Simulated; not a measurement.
## Geometry relaxation, with input and output: Au

Au (1 atom in the cell), computed with DFT PBEsol, scalar-relativistic, plane waves, PAW, no spin polarisation.

The structure derives from a Materials Project entry. It belongs to a series of runs on one base structure; here: relaxed at 25 GPa.

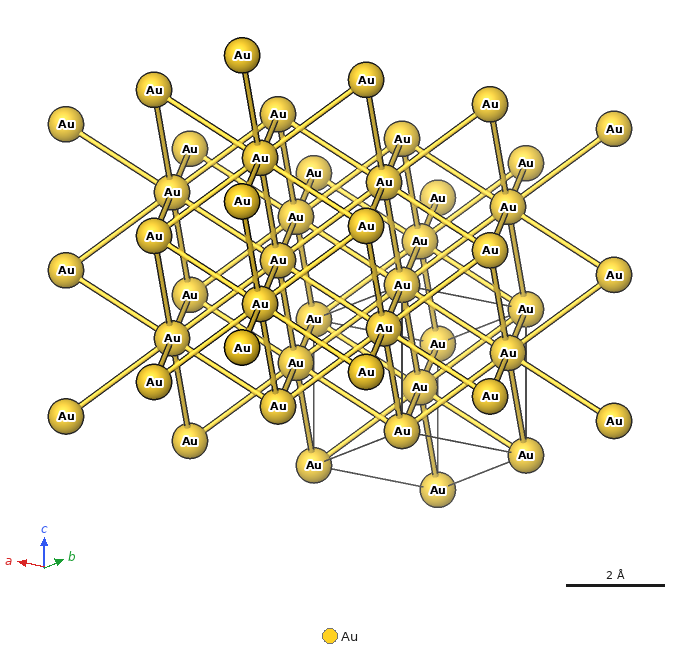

Figure 1. The starting structure (ball-and-stick view of the cell 2 times as large as that of the calculation, set on its symmetry axes, repeated 3 × 2 × 2, seen at an oblique angle). An atom can appear more than once, as a periodic image.

### Input file
```yaml
crystal:
  lattice:
    - [-1.5620923305, 1.5620923305, 1.5620923305]
    - [1.5620923305, -1.5620923305, 1.5620923305]
    - [1.5620923305, 1.5620923305, -1.5620923305]
  atoms:
    - { symbol: Au, position: [0.0, 0.0, 0.0] }
basis:
  ecutwfc: 420
kpoints:
  mp_grid: { grid: [18, 18, 18] }
hamiltonian:
  xc: pbesol
scf:
  occupations: { method: gaussian, width: 0.1 }
output:
  forces: true
  stress: true
  eigenvalues: true
  write_density: true
  write_potential: true
  elf: true
  volumetric_format: npy
relax:
  adjacent_minimum: "off"
  f_tol: 0.008
  max_steps: 50
  cell: { stress_tol: 0.08, p_target: 25.0 }
```

Machine: 1 thread of AMD EPYC (Zen 5), 32 GiB of memory available, shared host.

Launched with:
```bash
dft run input.yaml --threads 1 --pin off --max-ram 2560MiB --backend cpu --events-out ev --progress --plain --runs-dir out
```

### What the program printed
```
Engine: dft, x86_64-unknown-linux-gnu
Pseudopotentials: kind: paw
Pseudopotential: Au, paw, valence charge 19, recommended cutoff 420 eV (normal), Au.paw
Functional definition: PBEsol
  exchange = pbesol_x
  correlation = pbesol_c
Crystal: 1 atoms, lattice volume = 15.247 Å³
Basis set: ecut = 420 eV, 321 PW (Γ), exchange–correlation on 40×40×40 points (8 copies of the dense FFT grid, shifted against one another)
Bands: 14, of which v1, the nominal top of the filled ones, is band 10 counted from 1 (9 counted from 0)
Symmetry: 48 space group operations
Space group: Im-3m (ITA 229), of the structure as read, at distance tolerance 2.5e-5 Å
k-points: 195 of 5832
Non-local potential: Au, projectors of the file, l = 0: 3, l = 1: 2, l = 2: 2, l = 3: 1
PAW form: soft (Blöchl's): semilocal exchange-correlation on the pseudo side does not see the compensation charge
PAW frozen core: Au, regenerated for the run's functional, and the local potential with it (the file was generated under x = pbe(κ = 0.804, μ = 0.2195149727645171), c = pbe(β = 0.06672455060314922))
PAW one-centre angular grid: Au, 590 points (default); XC on 64 Gauss nodes
Initial density: superposition of atomic densities (neutral atoms: chi_scale 0, normalization atom), corrected by the library's trained network
Initial wavefunctions: pseudopotential atomic-orbital guess
Functional: x = pbesol(κ = 0.804, μ = 0.12345679012345678), c = pbesol(β = 0.046)
SCF iter   1: F=—  HF=-13006.950859 eV  |F-HF|=—  |Δ(HF+E_count)|=         —  Δρ=7.01e-3  dr2=6.46e-3  ethr=1.77e-3  ⟨swp⟩=4.6  Hψ=13780  notcnv=0
preconditioner: auto → none  [metal: Δε(μ)=0.057 eV  Ē_g=17.382 eV  σ=0.100 eV  W_gap=0.31  n_scr=0 (ndim 8)  ℏωp=31.5 eV  f_vac=0.000  D(μ)=0.13/eV (n_scr^D=0)]
SCF iter   2: F=—  HF=-13006.948914 eV  |F-HF|=—  |Δ(HF+E_count)|=   1.94e-3  Δρ=2.01e-3  dr2=2.45e-4  ethr=3.40e-5  ⟨swp⟩=2.4  Hψ=5143  notcnv=0
SCF iter   3: F=—  HF=-13006.948851 eV  |F-HF|=—  |Δ(HF+E_count)|=   6.36e-5  Δρ=8.97e-4  dr2=2.59e-5  ethr=1.29e-6  ⟨swp⟩=2.5  Hψ=4157  notcnv=0
SCF iter   4: F=—  HF=-13006.948856 eV  |F-HF|=—  |Δ(HF+E_count)|=   5.50e-6  Δρ=7.90e-5  dr2=1.50e-7  ethr=1.36e-7  ⟨swp⟩=3.0  Hψ=4389  notcnv=0
iter 5 did not close the SCF: its close was put off for the readings that it lacked (scf_convergence_deferred on its scf_iter line)
SCF iter   5: F=-13006.948857 eV  HF=-13006.948857 eV  |F-HF|=7.60e-10  |Δ(HF+E_count)|=   3.28e-7  Δρ=1.22e-5  dr2=4.35e-9  ethr=7.88e-10  ⟨swp⟩=2.5  Hψ=3695  notcnv=0
SCF iter   6: F=-13006.948857 eV  HF=-13006.948857 eV  |F-HF|=4.00e-11  |Δ(HF+E_count)|=  3.84e-10  Δρ=1.71e-6  dr2=7.31e-11  ethr=2.29e-11  ⟨swp⟩=6.2  Hψ=13503  notcnv=0
SCF 1 converged in 6 iterations: F = -13006.948857 eV  dr2 = 7.31e-11
  greatest PAW one-centre occupation: 1.001 electrons in one spin orbital (limit 2), on the Au atom at site 0 (counted from 0), in its partial waves of l = 0
relax step   1: F+E_penalty+E_count = -13006.94885650 eV  Δ(F+E_penalty+E_count) = +0.000e0 eV  max|allowed force component| = 0.000e0 eV/Å  Δτ_max = 0.0000 Å  P = +26.685 GPa  Ω = 15.247 Å³  (6 SCF iters, dr2 threshold 1.00e-7 eV, accepted)
Crystal: 1 atoms, lattice volume = 15.506 Å³
Initial density: handed on by an earlier stage of this run
Initial wavefunctions: those handed on with the density
iter 1 solved again at ethr=5.97e-7 eV; its pass at ethr=3.10e-3 eV (dr2=1.14e-4 eV) is discarded
SCF iter   1: F=—  HF=-13006.987711 eV  |F-HF|=—  |Δ(HF+E_count)|=         —  Δρ=1.07e-3  dr2=1.33e-4  ethr=5.97e-7  ⟨swp⟩=1.9  Hψ=18611  notcnv=0
preconditioner: auto → none  [metal: Δε(μ)=0.088 eV  Ē_g=17.238 eV  σ=0.100 eV  W_gap=0.47  n_scr=0 (ndim 8)  ℏωp=31.3 eV  f_vac=0.000  D(μ)=0.10/eV (n_scr^D=0)]
SCF iter   2: F=—  HF=-13006.987680 eV  |F-HF|=—  |Δ(HF+E_count)|=   3.07e-5  Δρ=4.88e-4  dr2=1.25e-5  ethr=5.97e-7  ⟨swp⟩=2.1  Hψ=3641  notcnv=0
SCF iter   3: F=—  HF=-13006.987677 eV  |F-HF|=—  |Δ(HF+E_count)|=   3.57e-6  Δρ=1.82e-4  dr2=2.20e-6  ethr=6.57e-8  ⟨swp⟩=2.1  Hψ=4634  notcnv=0
SCF iter   4: F=-13006.987677 eV  HF=-13006.987677 eV  |F-HF|=6.40e-9  |Δ(HF+E_count)|=   1.77e-7  Δρ=1.64e-5  dr2=1.04e-8  ethr=5.26e-10  ⟨swp⟩=5.9  Hψ=14705  notcnv=0
SCF 2 converged in 4 iterations: F = -13006.987677 eV  dr2 = 1.04e-8
relax step   2: F+E_penalty+E_count = -13006.98767663 eV  Δ(F+E_penalty+E_count) = -3.882e-2 eV  max|allowed force component| = 0.000e0 eV/Å  Δτ_max = 0.0000 Å  P = +21.611 GPa  Ω = 15.506 Å³  energy of the carried Pulay correction = -1.012e-4 eV  (4 SCF iters, dr2 threshold 1.00e-7 eV, rejected (line search))
Crystal: 1 atoms, lattice volume = 15.332 Å³
iter 1 solved again at ethr=2.34e-7 eV; its pass at ethr=3.10e-3 eV (dr2=4.44e-5 eV) is discarded
SCF iter   1: F=—  HF=-13006.962532 eV  |F-HF|=—  |Δ(HF+E_count)|=         —  Δρ=7.23e-4  dr2=6.04e-5  ethr=2.34e-7  ⟨swp⟩=2.1  Hψ=18069  notcnv=0
preconditioner: auto → none  [metal: Δε(μ)=0.080 eV  Ē_g=17.356 eV  σ=0.100 eV  W_gap=0.43  n_scr=0 (ndim 8)  ℏωp=31.5 eV  f_vac=0.000  D(μ)=0.11/eV (n_scr^D=0)]
SCF iter   2: F=—  HF=-13006.962521 eV  |F-HF|=—  |Δ(HF+E_count)|=   1.13e-5  Δρ=3.25e-4  dr2=5.46e-6  ethr=2.34e-7  ⟨swp⟩=2.0  Hψ=3734  notcnv=0
SCF iter   3: F=—  HF=-13006.962512 eV  |F-HF|=—  |Δ(HF+E_count)|=   8.69e-6  Δρ=1.20e-4  dr2=9.63e-7  ethr=2.87e-8  ⟨swp⟩=2.2  Hψ=4633  notcnv=0
SCF iter   4: F=—  HF=-13006.962511 eV  |F-HF|=—  |Δ(HF+E_count)|=   1.30e-6  Δρ=1.06e-5  dr2=3.93e-9  ethr=5.07e-9  ⟨swp⟩=2.1  Hψ=3838  notcnv=0
SCF iter   5: F=—  HF=-13006.962511 eV  |F-HF|=—  |Δ(HF+E_count)|=   3.60e-9  Δρ=5.95e-7  dr2=4.16e-11  ethr=2.07e-11  ⟨swp⟩=2.1  Hψ=3420  notcnv=0
SCF iter   6: F=-13006.962511 eV  HF=-13006.962511 eV  |F-HF|=7.28e-12  |Δ(HF+E_count)|=  7.28e-12  Δρ=4.96e-8  dr2=2.44e-13  ethr=1.00e-12  ⟨swp⟩=5.0  Hψ=10055  notcnv=0
SCF 3 converged in 6 iterations: F = -13006.962511 eV  dr2 = 2.44e-13
relax step   3: F+E_penalty+E_count = -13006.96251073 eV  Δ(F+E_penalty+E_count) = -1.365e-2 eV  max|allowed force component| = 0.000e0 eV/Å  Δτ_max = 0.0000 Å  P = +24.963 GPa  Ω = 15.332 Å³  energy of the carried Pulay correction = -3.340e-5 eV  (6 SCF iters, accepted)
Initial wavefunctions: pseudopotential atomic-orbital guess (no wavefunctions were taken with the density)
iter 1 solved again at ethr=8.98e-9 eV; its pass at ethr=3.10e-3 eV (dr2=1.71e-6 eV) is discarded
SCF iter   1: F=—  HF=-13006.962545 eV  |F-HF|=—  |Δ(HF+E_count)|=         —  Δρ=1.46e-5  dr2=5.64e-9  ethr=8.98e-9  ⟨swp⟩=3.0  Hψ=21465  notcnv=0
preconditioner: auto → none  [metal: Δε(μ)=0.082 eV  Ē_g=17.359 eV  σ=0.100 eV  W_gap=0.44  n_scr=0 (ndim 8)  ℏωp=31.5 eV  f_vac=0.000  D(μ)=0.11/eV (n_scr^D=0)]
SCF iter   2: F=—  HF=-13006.962545 eV  |F-HF|=—  |Δ(HF+E_count)|=   1.78e-7  Δρ=6.72e-6  dr2=1.11e-9  ethr=2.97e-11  ⟨swp⟩=2.2  Hψ=4508  notcnv=0
SCF iter   3: F=—  HF=-13006.962545 eV  |F-HF|=—  |Δ(HF+E_count)|=  4.17e-10  Δρ=1.64e-6  dr2=1.94e-10  ethr=5.83e-12  ⟨swp⟩=2.4  Hψ=4307  notcnv=0
SCF iter   4: F=-13006.962545 eV  HF=-13006.962545 eV  |F-HF|=7.28e-12  |Δ(HF+E_count)|=  9.09e-12  Δρ=3.25e-7  dr2=3.35e-12  ethr=1.00e-12  ⟨swp⟩=3.6  Hψ=11413  notcnv=0
SCF 4 converged in 4 iterations: F = -13006.962545 eV  dr2 = 3.35e-12
relax step   4: F+E_penalty+E_count = -13006.96254527 eV  Δ(F+E_penalty+E_count) = -3.453e-5 eV  max|allowed force component| = 0.000e0 eV/Å  Δτ_max = 0.0000 Å  P = +24.960 GPa  Ω = 15.332 Å³  stress off target by 3.96e-2 GPa  SCF on the basis re-selected at this cell (its energy is not comparable with the rows above)  (4 SCF iters)
```

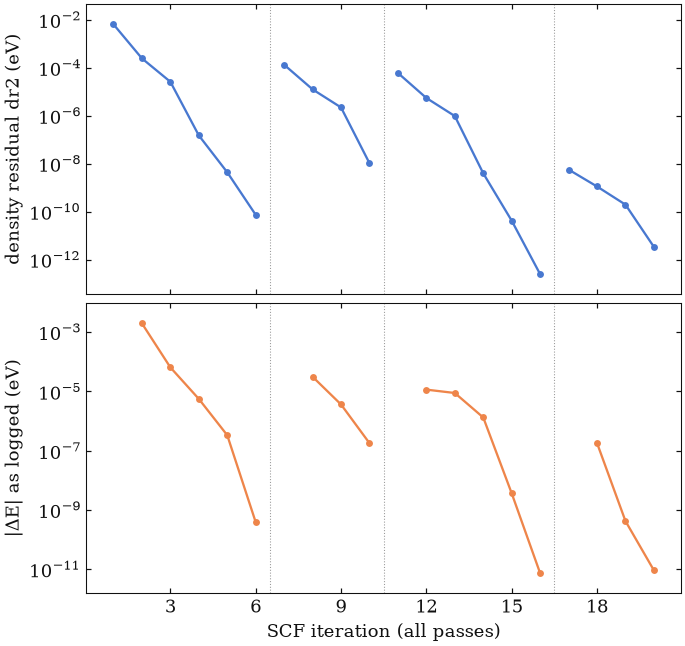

Figure 2. Convergence of the self-consistent field: density residual dr2 and size of the energy change against the SCF iteration. The dotted lines part the SCF passes of the relaxation: geometry steps, rejected trials and re-solves on a re-selected basis. The passes take 6, 4, 6 and 4 iterations.

```
basis re-selected at this cell: Δ(F+E_penalty+E_count) = -3.453e-5 eV, ΔP = -0.002 GPa vs the last step (what re-selecting the basis moved, of the pressure what is left beyond the Pulay correction that the steps carried, after the strain that the cell walked since its last selection, with what the two solves' SCF thresholds leave and, on support functions, any second-order correction that the steps lacked; it is no measure of the basis error at this ecutwfc). This SCF's stress stands 3.96e-2 GPa from its target on what of the cell is left free (relax.cell.stress_tol is 8.00e-2 GPa) and its largest allowed force component is 0.00e0 eV/Å (relax.f_tol is 8.00e-3 eV/Å): within both
SCF converged after 4 iterations
Free energy (F): -13006.962545 eV
Harris-Foulkes:  -13006.962545 eV  (|F-HF|=7.28e-12)
Internal energy: -13006.962002 eV  (E = F + TS)
E sigma→0 (E₀):  -13006.962274 eV
Entropy (-TS):   -0.000543 eV (-0.543 meV/atom)
Fermi energy:    23.576934 eV
--- Per-component energies (eV) ---
  E_band       = -161.106391
  E_kinetic    = 607.712949
  E_local      = -1546.926986  (includes V_loc(G=0)·N_el)
  E_nonlocal   = 77.297694
  E_hartree    = 670.464967
  E_xc         = -228.081082
  E_vxc        = -276.613151  (∫ρ·V_xc dr)
  E_paw        = -9565.715673  (= ΣΔE_a)
  E_vpaw       = -363.508202  (= ΣTr[D̂ρ^β])
  E_aug_tail   = 0.001338  (compensation charges beyond the density's cutoff)
  E_ewald      = -3022.024689
  E_core_change = 0.309479  (= ΣΔE_core)
  E_smearing   = -0.000543  (= −TS)
  E_closure    = -0.000000  (closes the sum)
  Σ components = -13006.962545   (vs F -13006.962545, Δ=0.00e0)
--- Forces (eV/Å), atoms counted from 1 ---
  atom   1  Au     0.00000000     0.00000000     0.00000000
  max |Σ_I F_I| component: 1.44e-31 eV/Å
--- Stress (GPa, compression-positive) ---
       24.960399       0.000000      -0.000000
        0.000000      24.960399       0.000000
        0.000000       0.000000      24.960399
  P = ⅓ Tr σ = 24.9604 GPa (249.604 kbar)
--- Band table (eV; the first three rows and the last of 195) ---
  k-point 0: bands = ["-82.3740", "-33.6274", "-33.6274", "-33.6274", "12.4513", "18.0450", "18.0450", "18.0450", "20.3600", "20.3600", "39.8993", "39.8993", "39.8993", "49.6045"]
  k-point 1: bands = ["-82.3733", "-33.6380", "-33.6311", "-33.6273", "12.5779", "17.9997", "18.0474", "18.1409", "20.3027", "20.3632", "39.9497", "39.9599", "40.0737", "47.6836"]
  k-point 2: bands = ["-82.3713", "-33.6683", "-33.6419", "-33.6270", "12.9472", "17.8718", "18.0491", "18.4241", "20.1637", "20.3741", "39.9693", "40.0083", "40.5839", "46.1061"]
  k-point 194: bands = ["-82.3321", "-33.8870", "-33.8870", "-33.8870", "15.6452", "15.6452", "21.7878", "21.7878", "21.7878", "29.9109", "29.9109", "29.9109", "34.6390", "40.7492"]
--- Relaxed structure (3 steps of the walk, 2 accepted, 1 SCFs on fresh bases) ---
  F+E_penalty+E_count = -13006.96254527 eV   max|allowed force component| = 0.000e0 eV/Å   (the final SCF, on the basis selected at the relaxed cell)
  cell:  # Å, volume = 15.3318 Å³
    - [-1.5649876618307759, 1.5649876618307759, 1.5649876618307759]
    - [1.5649876618307759, -1.5649876618307759, 1.5649876618307759]
    - [1.5649876618307759, 1.5649876618307759, -1.5649876618307759]
  atoms:
    - { symbol: Au, position: [0.0, 0.0, 0.0] }
```

### Trajectory as extended XYZ (Å, eV, eV/Å), 4 frames, from step=1 to step=4
```
1
Lattice="-1.5621 1.5621 1.5621 1.5621 -1.5621 1.5621 1.5621 1.5621 -1.5621" Properties=species:S:1:pos:R:3:forces:R:3 step=1 energy=-13006.94886 pressure_GPa=26.68
Au    0.0000    0.0000    0.0000    0.0000   0.0000   0.0000
1
Lattice="-1.5709 1.5709 1.5709 1.5709 -1.5709 1.5709 1.5709 1.5709 -1.5709" Properties=species:S:1:pos:R:3:forces:R:3 step=2 energy=-13006.98768 pressure_GPa=21.61 accepted=F
Au    0.0000    0.0000    0.0000    0.0000   0.0000   0.0000
1
Lattice="-1.5650 1.5650 1.5650 1.5650 -1.5650 1.5650 1.5650 1.5650 -1.5650" Properties=species:S:1:pos:R:3:forces:R:3 step=3 energy=-13006.96251 pressure_GPa=24.96
Au    0.0000    0.0000    0.0000    0.0000   0.0000   0.0000
1
Lattice="-1.5650 1.5650 1.5650 1.5650 -1.5650 1.5650 1.5650 1.5650 -1.5650" Properties=species:S:1:pos:R:3:forces:R:3 step=4 energy=-13006.96255 pressure_GPa=24.96
Au    0.0000    0.0000    0.0000    0.0000   0.0000   0.0000
```

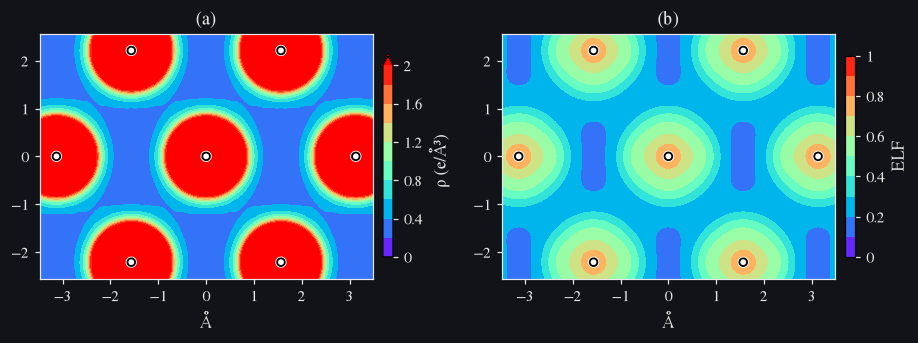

Figure 3. (a) valence charge density (pseudo); (b) ELF on the (101) plane of the conventional cell. Circles mark the nuclei in the plane (Au). The section cuts through Au sites. Au–Au (2.71 Å): the density is about 0.38 e/Å³ at the midpoint; the ELF is about 0.25 at the midpoint; no shared electron pair. Away from the nuclei the density in this plane falls to 0.2 e/Å³ at its lowest. The strong features right at Au lie inside the PAW spheres (semicore, d or f shells) and say nothing about bonding. The plotted fields are those of the smooth pseudo-waves, so they aren't physical inside the PAW spheres.

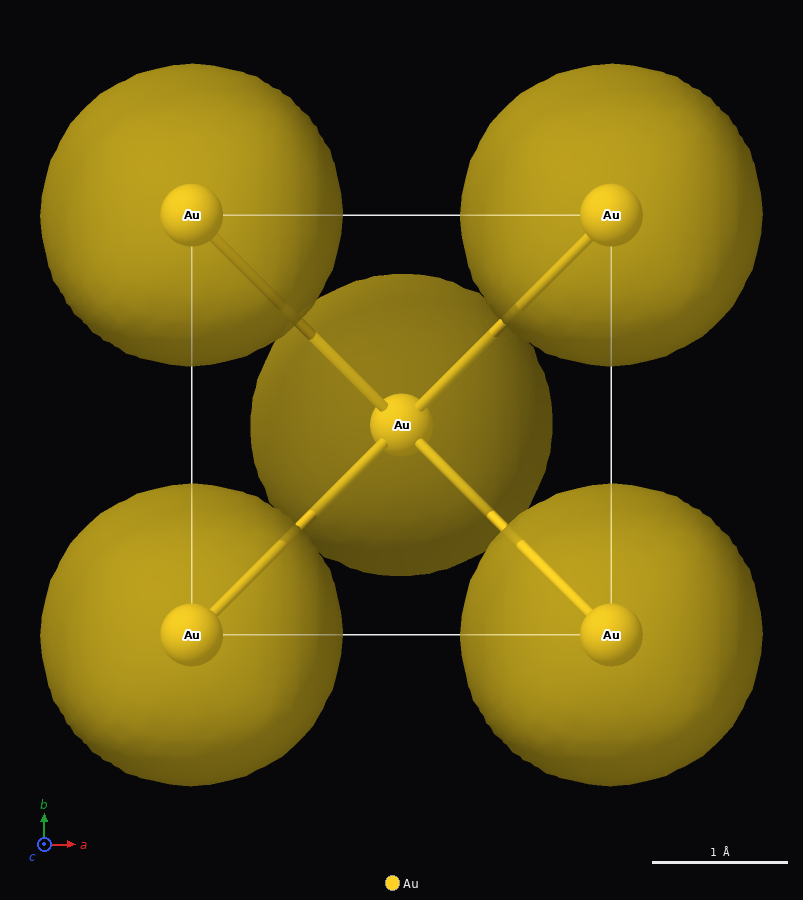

Figure 4. Isosurface of the valence electron density at 0.5 e/Å³ (yellow), seen along the c axis. Sticks mark near contacts. The outline is the cell set on symmetry axes. At this value the density breaks into separate islands; it holds about 85 % of the electrons treated as valence (semicore included). It is pinched off along the Au–Au (2.71 Å) contacts. On the grid the lowest density along these lines, outside the cores, is 0.39 e/Å³ (Au–Au, 2.71 Å).

### Results in brief

```json
{"quantity": "outcome", "value": "converged"}
{"quantity": "space group (tolerance 0.01 Å)", "value": "Im-3m (229)"}
{"quantity": "electrons treated", "value": "19"}
{"quantity": "free energy", "value": "−13006.9625 eV"}
{"quantity": "Fermi energy", "value": "23.577 eV"}
{"quantity": "gap on the k-point mesh", "value": "none (metallic)"}
{"quantity": "pressure", "value": "24.96 GPa"}
{"quantity": "final volume", "value": "15.33 Å³"}
{"quantity": "largest force (length of the vector) at the end", "value": "under 0.001 eV/Å"}
{"quantity": "final cell", "value": "a = 2.711 Å, b = 2.711 Å, c = 2.711 Å, α = 109.47°, β = 109.47°, γ = 109.47°"}
{"quantity": "wall time", "value": "4.5 s"}
{"quantity": "peak memory", "value": "0.39 GiB"}
```

Spin–orbit coupling is left out, which matters for Au. The cell was relaxed to the target pressure of the input; what is minimised is then the enthalpy E + pV.
